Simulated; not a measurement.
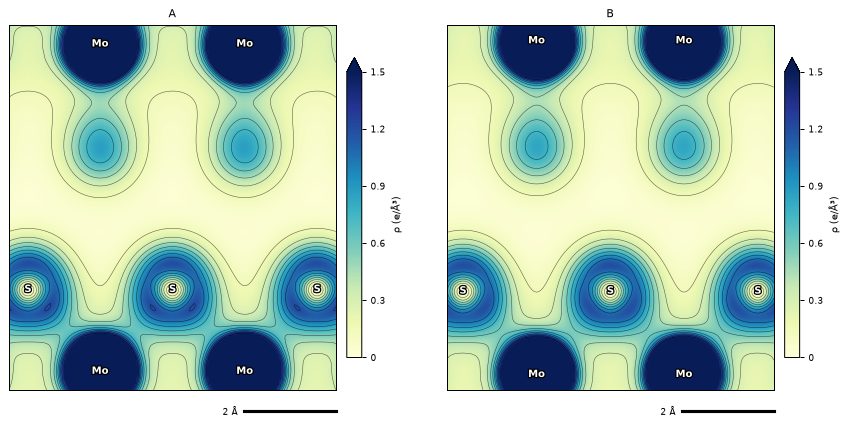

MoS2. The valence electron density of two cells that differ in size, on the (110) plane of each (indices in the axes of the calculation cell), at one length scale and on one colour scale; one has 17.7 and the other 18.8 Å³ an atom.

Level of theory: Kohn-Sham DFT of a periodic cell, PBEsol, built-in PAW.

Core electrons are frozen (PAW), and the valence fields are smoothed inside the atomic spheres.

### Which panel shows the smaller cell, and what does the compression change?

Panel A is the smaller cell, by 6 % in volume. From the larger cell to the smaller, Mo–S goes from 2.43 to 2.39 Å, and the density at its midpoint from 0.58 to 0.63 e/Å³; the pressure goes from −8 to 0.3 GPa.

Timing: of two timed runs behind this (PBEsol single point; inputs of 3 atoms), the shorter needed 9.8 s of wall time and the longer 10 s, on one thread of Intel Xeon at 2.3 GHz. The hosts were shared, so the times are rough. The program was a development build.
